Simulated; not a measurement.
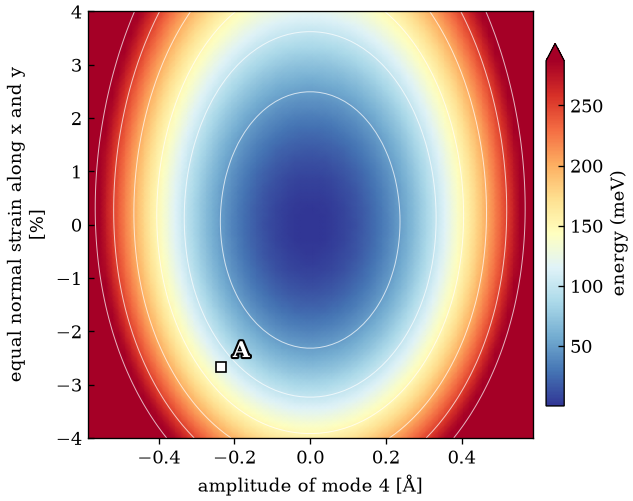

Al (P6_3/mmc, No. 194; 4 atoms in the cell). The energy is mapped over a normal mode and a strain (zone-centre modes of the 4-atom cell of this scan) (x along [1 0 0], y along [1 2 0], z along [0 0 1] of the conventional cell). First axis: amplitude of mode 4 (93 cm⁻¹), largest displacement in the unstrained cell. Second axis: equal normal strain along x and y. Nothing is relaxed (the pattern is fixed in fractional coordinates). The grid has 11 × 7 points; 42 points were computed and 35 follow by symmetry. Points are written as (first, second). Energies: meV per cell, counted from the lowest grid point. Method: DFT LDA+D3(BJ), scalar-relativistic, plane waves, PAW. Settings: cutoff 420 eV, k-mesh 18×18×6 in the order of the run's cell vectors, gaussian smearing 0.15 eV, no spin polarisation.

In the figure: a smooth colour map with a few white contour lines, one colour for all values above the top of the scale, the point A. Between grid points the surface is interpolated.

Question: Is A at rest? If not, where is it pushed?

Answer: A, at (−0.235 Å, −2.67 %), is not a stationary point. The computed force is 450 meV for each Å towards larger values of the first coordinate and 54 meV for each 1 % towards larger values of the second coordinate.

PAW datasets: the set soft_1.

The run behind this (4 atoms in its input) took 16 min on 2 threads of Arm Neoverse N1. Command: `dft run input.yaml --threads 2 --pin off --max-ram 4096MiB --backend cpu --events-out ev --progress --plain --runs-dir out`. The host was shared with other jobs. The program was a development build.
